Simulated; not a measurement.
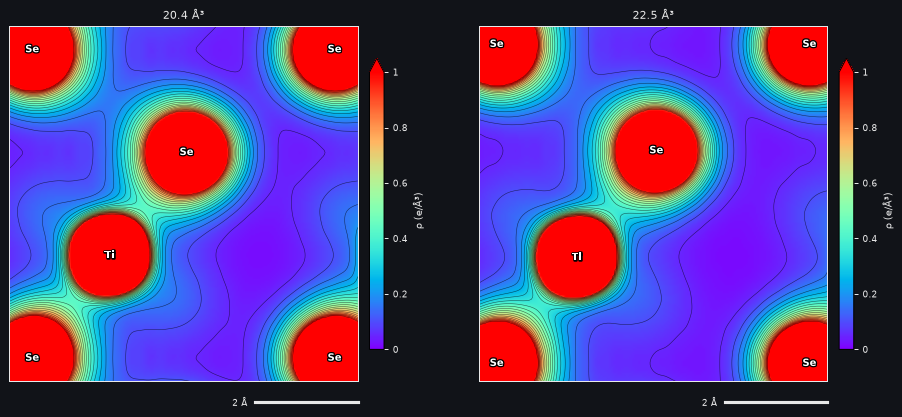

TiSe2. The valence electron density of cells scaled evenly to different volumes (given per atom above each panel), on the (110) plane of each (indices in the axes of the cell below), at one length scale and on one colour scale.

These are results of Kohn-Sham DFT of a periodic cell, BPBE, built-in PAW, not measurements.

In a PAW calculation such maps are meaningful between the atoms, not at the nuclei.

The largest cell:

```
Se Ti
1.0
     3.58253    0.00000    0.00000
    -1.79127    3.10256    0.00000
     0.00000    0.00000    6.08301
Se Ti
2 1
Cartesian
  1.7913 1.0342 4.5306
  0.0000 2.0684 1.5524
  0.0000 0.0000 0.0000
```

| volume (Å³/atom) | Ti–Se contact in the plane (Å) | ρ at its midpoint (e/Å³) | pressure (GPa) | 
| --- | --- | --- | --- |
| 20.37 | 2.500 | 0.455 | 7.3 | 
| 21.24 | 2.535 | ? | ? | 
| 22.54 | 2.586 | 0.402 | −1.7 | 

Q: Estimate the missing row, and compare with the calculation.

A: Over the known rows ln ρ falls by 1.44 per Å of Ti–Se distance (the line through the two), which gives 0.433 e/Å³ at 2.535 Å; the calculation gives 0.433 e/Å³. For the pressure, a straight line in volume between the neighbouring rows gives 3.7 GPa; the calculation gives 3.1, lower because pressure rises ever faster on compression.

Time and hardware: 3 timed runs behind this (BPBE single point; inputs of 3 atoms) needed 2.9 to 3.5 s of wall time each, on 2 threads of Arm Neoverse V1. Launch command: `dft run input.yaml --threads 2 --pin off --max-ram 5120MiB --backend cpu --events-out ev --progress --plain --runs-dir out`. The hosts were shared, so the times are rough. The program was a development build.
